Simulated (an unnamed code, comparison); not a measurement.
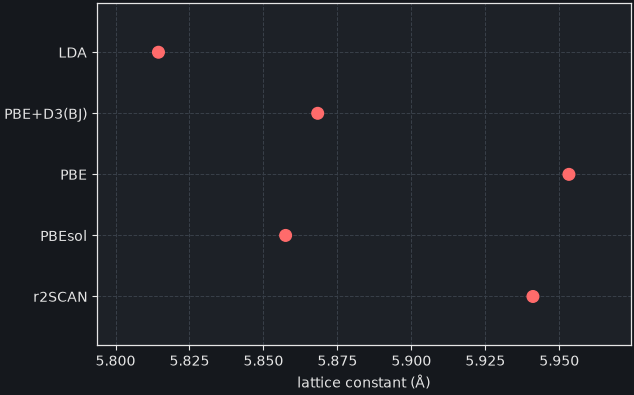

The plot gives the lattice constant a (P2_1/m, standard setting) of HfTe₃ (monoclinic ZrSe3-type), space group P2_1/m (No. 11) by several levels of theory; the measured value is left out.

Method: density functional and related methods for the ideal system with static nuclei, beside a published experiment (unnamed code).

The measurement: powder XRD, Rietveld; single-phase polycrystalline, slow cooled.

Settings: LDA: 420 eV, k mesh 6×10×4, own relaxed cell; PBE+D3(BJ): 420 eV, k mesh 6×10×4, own relaxed cell; PBE: 420 eV, k mesh 6×10×4, own relaxed cell; PBEsol: 420 eV, k mesh 6×10×4, own relaxed cell; r2SCAN: 500 eV, k mesh 6×10×4, own relaxed cell.

### Where does the measured value lie?

The measured value is 5.8797 ± 0.0009 Å. Nearest: PBE+D3(BJ). From nearest to farthest: PBE+D3(BJ) 5.868 (−0.2 %); PBEsol 5.857 (−0.4 %); r2SCAN 5.941 (+1.0 %); LDA 5.815 (−1.1 %); PBE 5.953 (+1.3 %) (values in Å). The measurement lies within the span of the levels: LDA falls short and PBE overshoots, the usual pattern of over- and underbinding.

Keep in mind: about the measurement: measurement temperature not stated, presumably room temperature; about the measurement and the calculation: same axis in the same setting; measured at room temperature, computed static.

Notes kept with the whole set of runs made for this paper; some concern runs or levels that aren't shown here:
- The PBE+D3(BJ) cell is sensitive to the k mesh: b moves from 3.747 to 3.832 Å between the 4×6×2 mesh of the earlier, looser relaxation and the final 6×10×4 mesh; a still denser mesh was not tried.
- Cells, moduli and phonons were computed without spin-orbit coupling.

Wall time of the runs with 8 atoms in the input, where recorded: PBE+D3(BJ) single point, 7.2 s; PBE+D3(BJ) cell relaxation (2 runs), 88 s to 4 min each; PBEsol cell relaxation, 3.1 min; LDA cell relaxation, 3.2 min; r2SCAN cell relaxation, 5.5 min; PBE cell relaxation, 5.9 min. They ran on 4 threads of Intel Xeon Platinum 8488C (Sapphire Rapids). This isn't a like-for-like benchmark. The hosts were shared with other jobs. The unnamed code was a development build.
